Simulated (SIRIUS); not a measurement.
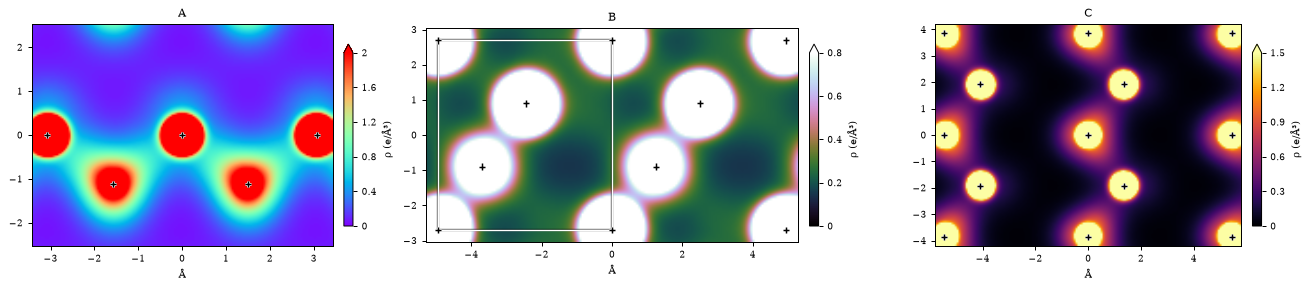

The total electron density of 3 systems, each on a plane through atoms (crosses mark nuclei in the plane).

Method: SIRIUS, Kohn-Sham DFT of a periodic cell, PBE, all-electron FP-LAPW.

System 1: AlP, the (110) plane of the conventional cell. Space group F-43m.

```cif
data_structure
_symmetry_space_group_name_H-M 'P 1'
_symmetry_Int_Tables_number 1
_cell_length_a 5.4510
_cell_length_b 5.4510
_cell_length_c 5.4510
_cell_angle_alpha 90.000
_cell_angle_beta 90.000
_cell_angle_gamma 90.000
_cell_volume 161.97
loop_
_atom_site_label
_atom_site_type_symbol
_atom_site_fract_x
_atom_site_fract_y
_atom_site_fract_z
_atom_site_occupancy
P1 P 0.75000 0.75000 0.25000 1
P2 P 0.25000 0.75000 0.75000 1
P3 P 0.25000 0.25000 0.25000 1
P4 P 0.75000 0.25000 0.75000 1
Al1 Al 0.50000 0.50000 0.00000 1
Al2 Al 0.00000 0.50000 0.50000 1
Al3 Al 0.00000 0.00000 0.00000 1
Al4 Al 0.50000 0.00000 0.50000 1
```

System 2: Ta$_{2}$C, the (110) plane of the conventional cell. Space group P-3m1.

```yaml
crystal:
  lattice:
    - [3.10590, 0.00000, 0.00000]
    - [-1.55295, 2.68979, 0.00000]
    - [0.00000, 0.00000, 4.94640]
  atoms:
    - { symbol: Ta, position: [0.66667, 0.33333, 0.74799] }
    - { symbol: Ta, position: [0.33333, 0.66667, 0.25201] }
    - { symbol: C, position: [0.00000, 0.00000, 0.00000] }
```

System 3: SiC, the (11̄0) plane of the conventional cell. Space group P1; not relaxed (largest force 1.5 eV/Å).

Which map belongs to which system?

Answer. Panel A is system 3, SiC: the plane holds Si and C. Si–C (1.88 Å): the density is about 0.9 e/Å³ at the midpoint. Panel B is system 2, Ta$_{2}$C: the plane holds Ta and C. Ta–C (2.18 Å): the density is about 0.65 e/Å³ at the midpoint. Panel C is system 1, AlP: the plane holds P and Al. Al–P (2.36 Å): the density is about 0.52 e/Å³ at the midpoint.

Timing: 3 timed runs behind this (PBE single point; inputs of 2 to 3 atoms) took 37 s to 14 min of wall time each, on one thread of various Arm Neoverse processors. The hosts were shared with other jobs, which can slow a run.
